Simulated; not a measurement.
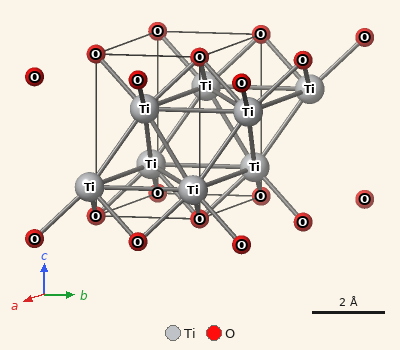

This is the input geometry for a relaxation of crystalline Ti$_{2}$O (set up in P-3m1). The picture is a ball-and-stick view of the cell of the calculation, repeated 2 × 2 × 1 with one cell outlined, seen from a free direction.

Case: dispersion relaxed: r2SCAN, rVV10.

All numbers below come from DFT r2SCAN+rVV10, scalar-relativistic, plane waves, PAW.

Input file:
```yaml
crystal:
  lattice:
    - [2.9193980238, 0.0, 0.0]
    - [-1.4596990119, 2.5282728524, 0.0]
    - [0.0, 0.0, 4.713]
  atoms:
    - { symbol: Ti, position: [0.6666666667, 0.3333333333, 0.27874] }
    - { symbol: Ti, position: [0.3333333333, 0.6666666667, 0.72126] }
    - { symbol: O, position: [0.0, 0.0, 0.0] }
basis:
  ecutwfc: 500
kpoints:
  mp_grid: { grid: [18, 18, 10] }
hamiltonian:
  xc: r2scan
  dispersion: rvv10
scf:
  occupations: { method: gaussian, width: 0.1 }
output:
  forces: true
  stress: true
  eigenvalues: true
relax:
  adjacent_minimum: "off"
  f_tol: 0.01
  max_steps: 60
  cell: { stress_tol: 0.05 }
```

Launched with:
```bash
dft run input.yaml --threads 1 --pin off --max-ram 2560MiB --backend cpu --events-out ev --progress --plain --runs-dir out
```

### What does the optimiser find from here?

The largest moves relative to the cell, 0.048 Å, are those of Ti1 and Ti2. Ti2 goes along +c. O stays in place. The volume changes by +3.7 %, with a = b 2.919 → 2.945 Å (+0.9 %), c 4.713 → 4.802 Å (+1.9 %). Some distances before and after: Ti1–Ti2 2.682 → 2.797 Å, Ti1–Ti2 (another image) 3.122 → 3.091 Å, Ti1–Ti1 2.919 → 2.945 Å. The space group stays P-3m1 (No. 164). Over 4 accepted moves (5 points after the start) the energy falls by 27.2 meV per atom. The largest force component goes from 1.1 to 0.0021 eV/Å. The pressure goes from 7.53 to 0.01 GPa. At 1 point the geometry stayed and the basis and grid were re-selected for the new cell (energy shift of 0.3 meV per atom at most each time).

After the run, drawn alike:

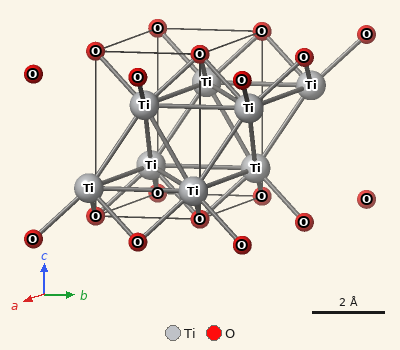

The r2SCAN+rVV10 cell relaxation behind this (3 atoms in its input) took 4.2 min on one thread of Intel Xeon Platinum 8259CL (Skylake/Cascade Lake), with a peak memory of 0.73 GiB. The host was shared with other jobs. The program was a development build.
